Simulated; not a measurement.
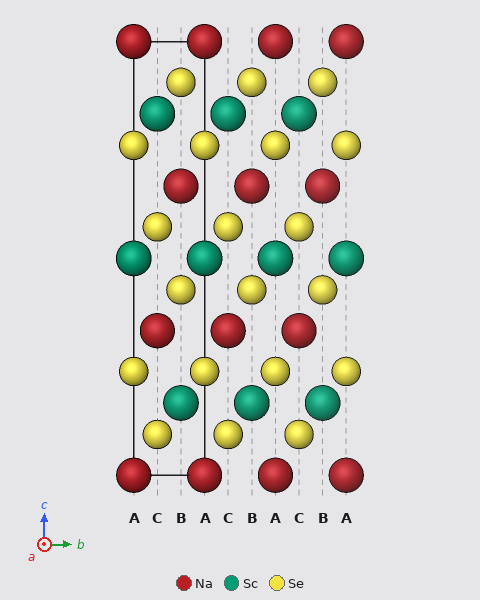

The picture looks along a close-packed row of the hexagonal mesh; c points upwards. The dashed lines mark the three columns A (0, 0), B (1/3, 2/3) and C (2/3, 1/3). The sequence starts with the first layer at or above the cell's origin.

System NaScSe2; source of the atomic positions: the end point of a relaxation with DFT PBE, scalar-relativistic, plane waves, PAW.

> Read off the stacking sequence over one period.

Na(A) – Se(C) – Sc(B) – Se(A) – Na(C) – Se(B) – Sc(A) – Se(C) – Na(B) – Se(A) – Sc(C) – Se(B) (twelve layers in 20.89 Å).

> How are the Se layers alone stacked?

Se layers alone: CABCAB, the cubic close-packed type.

> Which positions between or in the Se layers do the other atoms fill?

Sc: three octahedral sites; Na: three octahedral sites, counted in one hexagonal cell.

> What short polytype symbol fits?

Polytype symbol O3, Delmas's symbol (site of Na and number of slabs in the repeat).

Heights of the layers:

```
layer  atoms (column)  height (Å)  to next (Å)
    1           Na(A)        0.00         1.96
    2           Se(C)        1.96         1.52
    3           Sc(B)        3.48         1.52
    4           Se(A)        5.00         1.96
    5           Na(C)        6.96         1.96
    6           Se(B)        8.93         1.52
    7           Sc(A)       10.44         1.52
    8           Se(C)       11.96         1.96
    9           Na(B)       13.93         1.96
   10           Se(A)       15.89         1.52
   11           Sc(C)       17.41         1.52
   12           Se(B)       18.92         1.96
```

A run of the PBE cell relaxation behind this (4 atoms in its input) took 47 s of wall time on one thread of AMD EPYC 9R45 (Zen 5), with a peak memory of 0.76 GiB. The command was `dft run input.yaml --threads 1 --pin off --max-ram 3072MiB --backend cpu --events-out ev --progress --plain --runs-dir out`. The host was shared, so the time is rough. The program was a development build.
